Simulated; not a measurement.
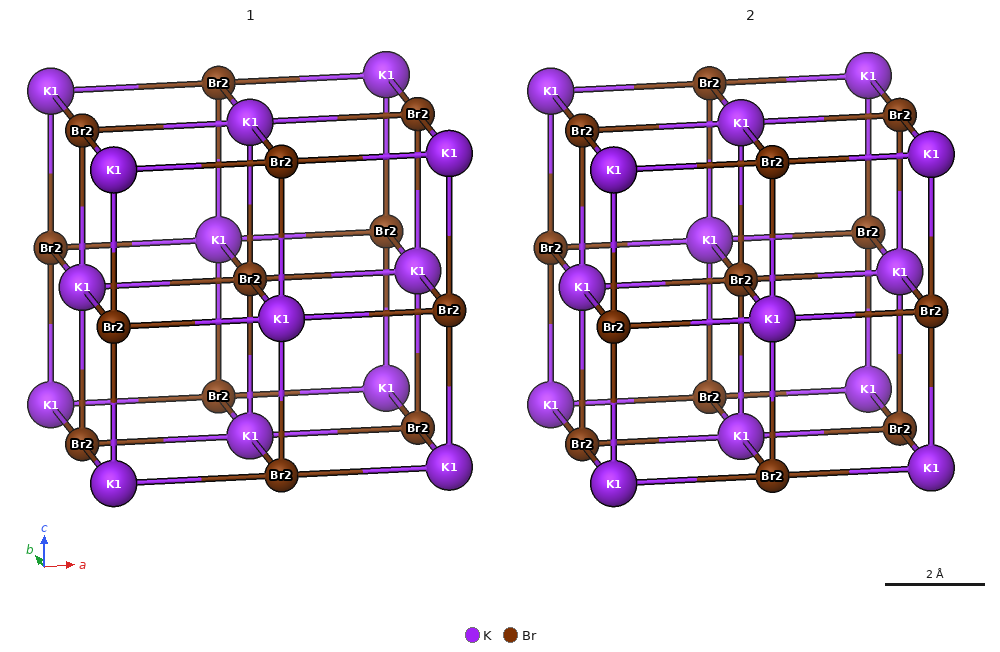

Two geometries of solid KBr (built on the measured structure type) at its r2SCAN-relaxed geometry: one is the relaxed structure, the other was perturbed away from it. The picture is a ball-and-stick view of the conventional cell (4 times the calculation's cell), seen slightly off an axis. Lengths and directions refer to the drawn axes.

Computed with DFT, r2SCAN, plane waves, PAW. Settings: plane-wave cutoff 500 eV; k-point mesh 6 × 6 × 6; occupations fixed; no spin polarisation.

### Which is the distorted one, and what does the distortion cost?

Structure 1 is the perturbed one. The cell is strained by +5.7 % along a and none across it (volume +5.7 %). The atoms were relaxed with r2SCAN under that strain, and this is a single point on that geometry. The energy rises by 10.5 meV per atom. The pressure goes from 0.0 to −0.6 GPa. The principal stresses (compression positive) are −1.5 GPa along a and −0.2 GPa across it. All forces vanish by symmetry. Among the bonded contacts that change: Br–K 3.302 → 3.302 to 3.490 Å. The space group (tolerance 0.01 Å) goes from Fm-3m (No. 225) to I4/mmm (No. 139).

Run times: of two timed runs behind this (r2SCAN single point; inputs of 2 atoms), the shorter took 2.6 s of wall time and the longer 3.1 s, on 4 threads of AMD EPYC (Zen 3). Launch command: `dft run input.yaml --threads 4 --pin off --max-ram 4608MiB --backend cpu --events-out ev --progress --plain --runs-dir out`. The hosts were shared with other jobs. The program was a development build.
